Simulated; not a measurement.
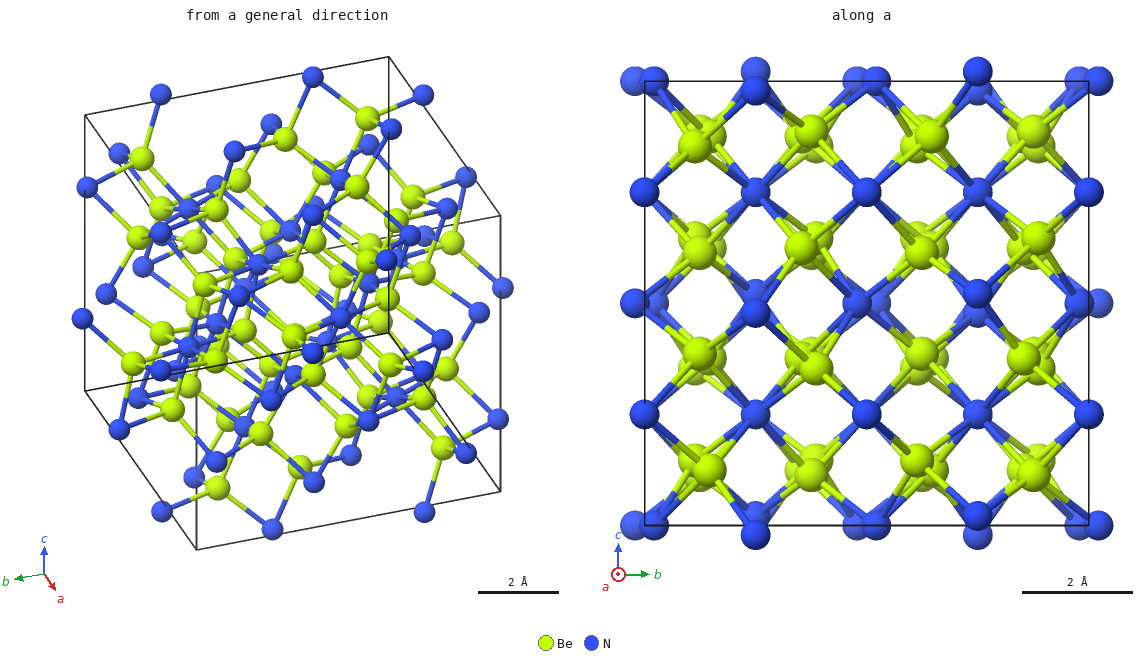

An orthographic ball-and-stick view of the structure, from a general direction and along the a axis. The edges of the conventional unit cell are marked.

Size of the cell: a = 8.15 Å, b = 8.15 Å, c = 8.15 Å, α = 90.00°, β = 90.00°, γ = 90.00°.

The composition is Be$_{3}$N$_{2}$.

**Which of the Bravais lattices applies?**

Body-centred cubic.

**Which atoms are bonded to Be?**

Each Be has four N in a distorted tetrahedral arrangement at about 1.7 to 1.8 Å.

**What are the neighbours of N?**

Each N has six Be at about 1.7 to 1.8 Å.

**Does the bonding give isolated units, chains, sheets or a framework?**

The bonds build a three-dimensional framework.

The starting point was a structure as deposited in the Crystallography Open Database. Earlier steps of the study may have refined or changed the cell and positions. It was run through an electronic-structure code as a DFT input.

At this level of theory the cell isn't at rest (force components up to 0.7 eV/Å), so its distances can differ from those at equilibrium, the more so the softer the solid.

The run behind this (40 atoms in its input) took 40 s of wall time on one thread (processor not recorded). Command: `dft run input.yaml --threads 1 --pin off --max-ram 2560MiB --backend cpu --events-out ev --progress --plain --runs-dir out`. The program was a development build.
